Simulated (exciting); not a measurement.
## A series of single points on HfN

System: HfN (2 atoms in the cell).
Method: Kohn-Sham DFT of a periodic cell, PBEsol, all-electron LAPW+lo, shipped species files, no spin polarisation (exciting sodium).

The 7 runs differ only in the geometry, by an even scaling of the cell at fixed fractional positions. The structure derives from an entry of the Crystallography Open Database.

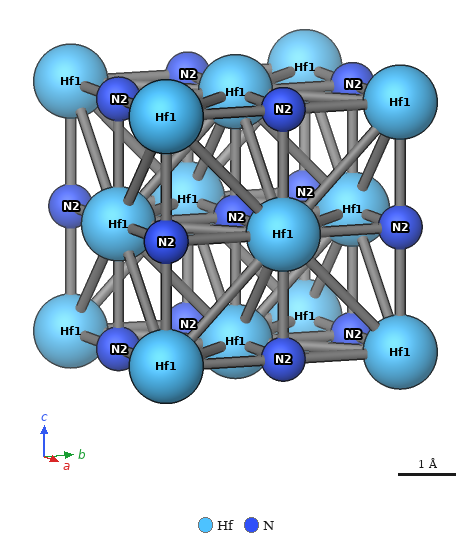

Figure 1. The structure of run 4 (ball-and-stick view of the cell 4 times as large as that of the calculation, set on its symmetry axes, seen slightly off an axis; atoms are numbered from 1 in the order of the input).

### Input of run 4
```
<input>
  <title>HfN</title>
  <structure speciespath="./" tshift="false">
    <crystal scale="1">
      <basevect>0.000000000000 4.263222137156 4.263222137156</basevect>
      <basevect>4.263222137156 0.000000000000 4.263222137156</basevect>
      <basevect>4.263222137156 4.263222137156 0.000000000000</basevect>
    </crystal>
    <species speciesfile="Hf.xml" rmt="2.3">
      <atom coord="0.000000000000 0.000000000000 0.000000000000"/>
    </species>
    <species speciesfile="N.xml" rmt="1.45">
      <atom coord="0.500000000000 0.500000000000 0.500000000000"/>
    </species>
  </structure>
  <groundstate do="fromscratch" ngridk="10 10 10" rgkmax="7.5" gmaxvr="14" lmaxapw="10" lmaxmat="10" lmaxvr="8" xctype="GGA_PBE_SOL" stype="Fermi Dirac" swidth="0.00183747" nempty="14" ValenceRelativity="iora*" epsengy="1e-05" epspot="1e-05" maxscl="60" tforce="true" outputlevel="normal"/>
  <properties>
    <chargedensityplot>
      <plot3d>
        <box grid="16 16 16">
          <origin coord="0 0 0"/>
          <point coord="1 0 0"/>
          <point coord="0 1 0"/>
          <point coord="0 0 1"/>
        </box>
      </plot3d>
    </chargedensityplot>
    <elfplot>
      <plot3d>
        <box grid="16 16 16">
          <origin coord="0 0 0"/>
          <point coord="1 0 0"/>
          <point coord="0 1 0"/>
          <point coord="0 0 1"/>
        </box>
      </plot3d>
    </elfplot>
    <exccplot>
      <plot3d>
        <box grid="16 16 16">
          <origin coord="0 0 0"/>
          <point coord="1 0 0"/>
          <point coord="0 1 0"/>
          <point coord="0 0 1"/>
        </box>
      </plot3d>
    </exccplot>
  </properties>
</input>
```

Command:
```bash
OMP_NUM_THREADS=1 exciting_smp
```

Run 6 has the same physical settings and fractional positions; its lattice vectors (Å) are:
```
   0.000000    2.285688    2.285688
   2.285688    0.000000    2.285688
   2.285688    2.285688    0.000000
```

### Results, with one run withheld

```tsv
run	volume per atom (Å³)	free energy per atom, from the lowest run given (meV)
1	10.793	32.27
2	11.023	12.04
3	11.252	1.54
4	11.482	0.00
5	11.712	6.20
6	11.941	?
7	12.171	39.41
```

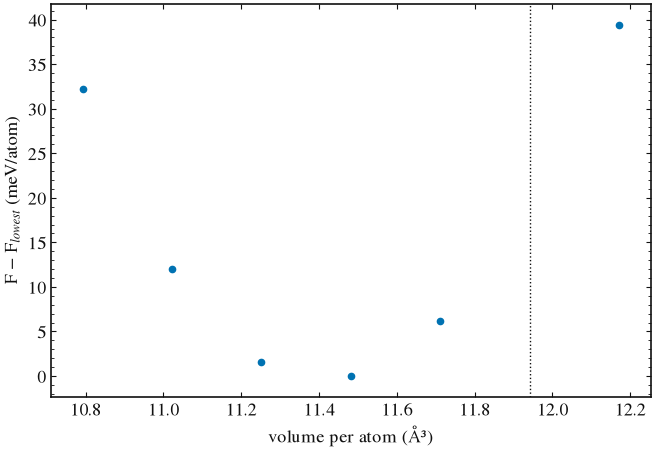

Figure 2. Free energy per atom of the runs given; the dotted line marks run 6.

Estimate the energy of run 6 from the others.

A cubic polynomial in V^(−2/3) (the Birch–Murnaghan form), fitted to the 6 runs given, misses them by at most 0.06 meV per atom. With x = V^(−2/3) − 0.19753 Å⁻², it reads F = −0.39916 + 286.33 x + 5.832e+05 x² + 3.8333e+05 x³ (meV per atom). At run 6 it gives 19.58 meV per atom, and the run itself gives 19.60. The fit has its minimum at 11.412 Å³ per atom, where V d²F/dV² gives 283 GPa: the bulk modulus at this level, since symmetry fixes the shape and the positions.

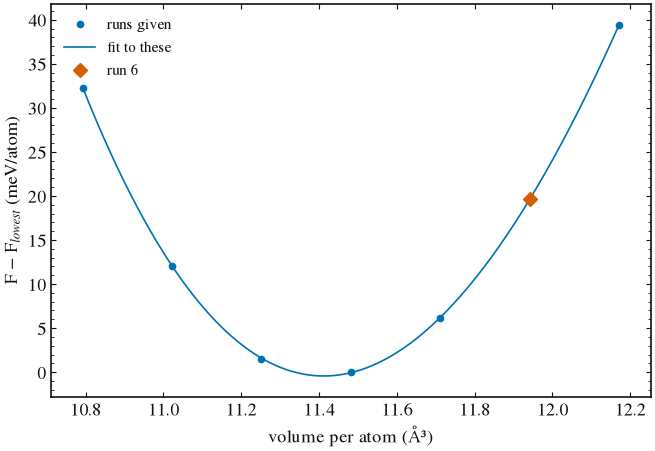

Figure 3. The fit and the withheld run.

### Some lines of the output (run 6)
```
[...]
 DOS at Fermi energy (states/Ha/cell)       :        22.48972319
 Absolute change in total energy   (target) :  0.817298E-04  ( 0.100000E-04)
 Total energy                               :    -15147.98075159
 Fermi energy                               :         0.52931838
 DOS at Fermi energy (states/Ha/cell)       :        22.48972747
 Absolute change in total energy   (target) :  0.195274E-04  ( 0.100000E-04)
 Total energy                               :    -15147.98074858
 DOS at Fermi energy (states/Ha/cell)       :        22.48972697
 Absolute change in total energy   (target) :  0.301590E-05  ( 0.100000E-04)
 Total energy                               :    -15147.98074964
 DOS at Fermi energy (states/Ha/cell)       :        22.48972752
 Absolute change in total energy   (target) :  0.106693E-05  ( 0.100000E-04)
 Total energy                               :    -15147.98074890
 DOS at Fermi energy (states/Ha/cell)       :        22.48972698
```

Notes: Spin–orbit coupling is left out, which matters for Hf. The cell holds an odd number of electrons but the run has no spin polarisation.

Wall time of the runs with 2 atoms in the input: PBEsol equation of state (6 runs), 2.5 to 3.4 min each; PBEsol single point, 3.3 min. They ran on one thread of AMD EPYC 7R43 (Zen 3). Each time covers all that its run computed. The hosts were shared with other jobs, which can slow a run.
